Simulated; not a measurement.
System: O on a slab of content Ti.

The given structure:
```xyz
6
Lattice="2.8679 0.0000 0.0000 0.0000 4.0558 0.0000 0.0000 0.0000 24.1698" Properties=species:S:1:pos:R:3 pbc="T T T"
Ti    1.4340    2.0279    8.5000
Ti    0.0000    0.0000    9.9340
Ti    1.4340    2.0279   11.3680
Ti    0.0000    0.0000   12.8078
Ti    1.4340    2.0279   14.2242
Ti    0.0000    0.0000   15.5419
```

One of the inputs:
```
crystal:
  lattice:
    - [2.8679135959, 0.0, 0.0]
    - [0.0, 4.0558423031, 0.0]
    - [0.0, 0.0, 26.1697839898]
  atoms:
    - { symbol: Ti, position: [0.5, 0.5, 0.3248020695] }
    - { symbol: Ti, position: [0.0, 0.0, 0.3795964385] }
    - { symbol: Ti, position: [0.5, 0.5, 0.4343908074] }
    - { symbol: Ti, position: [0.0, 0.0, 0.4894145414] }
    - { symbol: Ti, position: [0.5, 0.5, 0.5435313401] }
    - { symbol: Ti, position: [0.0, 0.0, 0.5938857323] }
    - { symbol: O, position: [0.0, 0.5, 0.6320977405] }
basis:
  ecutwfc: 420
kpoints:
  mp_grid: { grid: [10, 7, 1] }
hamiltonian:
  xc: pbesol
scf:
  occupations: { method: gaussian, width: 0.1 }
output:
  forces: true
  eigenvalues: true
  write_density: true
  write_potential: true
  elf: true
  volumetric_format: npy
relax:
  adjacent_minimum: "off"
  f_tol: 0.03
  max_steps: 70
  constraints: [{ sites: [0, 1, 2] }]
efield:
  axis: 3
  dipole_correction: true
  ramp_width: 0.04
```

Run as:
```bash
dft run input.yaml --threads 2 --pin off --max-ram 5120MiB --backend cpu --events-out ev --progress --plain --runs-dir out
```

Method: adsorption at several starting sites on a slab cut from the named crystal, one adsorbate a surface cell, the lower planes held, the adsorption energy counts from the clean slab and the free, spin-polarised adsorbate, negative where bound, plane waves with PAW datasets, Γ-centred k mesh. Level: PBEsol, no spin polarisation.

- crystal formula: Ti
- crystal space group number: 225
- Miller index h: 1
- Miller index k: 1
- Miller index l: 0
- top plane: Ti
- bottom plane: Ti
- planes: 6
- surface cell: (1, 1)
- slab thickness as cut: 7.17 Å
- vacuum: 17 Å
- surface area: 11.63 Å²
- wave cutoff: 420 eV
- k mesh: 10×7×1
- occupations: Gaussian
- smearing width: 0.1 eV
- boundary: dipole corrected
- adsorbate: O

Sites are named by a rule of distances and placed in fractions of the cell vectors a and b; the slab's top layers relax too; key: 1 = top site at (0.00, 0.00); 2 = bridge site at (0.00, 0.50); 3 = hollow over site at (0.50, 0.50).

What does the calculation give for the adsorption energy of each starting site?

Among these starts the lowest is no. 2, at −8.992 eV; the next, no. 3, is 1.109 eV higher.

```csv
starting site,adsorption energy (eV),height over highest slab atom (Å),dipole change (e Å)
no. 1,-6.070,1.596,-0.303
no. 2,-8.992,0.166,0.032
no. 3,-7.883,0.256,0.037
```

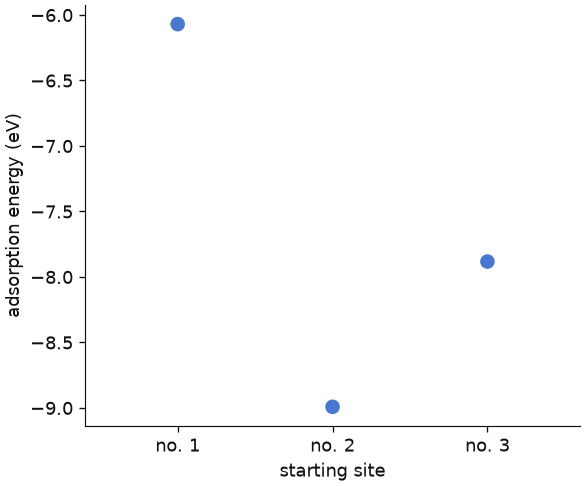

Caveats: no spin polarisation, a magnetic state may lie lower; xc potential rough in thin density.

Cost: 4 timed runs behind this (PBEsol relaxation; inputs of 6 to 7 atoms) took 81 s to 2 min of wall time each, on 2 threads of Intel Xeon Platinum 8259CL (Skylake/Cascade Lake) or Intel Xeon Platinum 8488C (Sapphire Rapids). The hosts were shared with other jobs. The program was a development build.
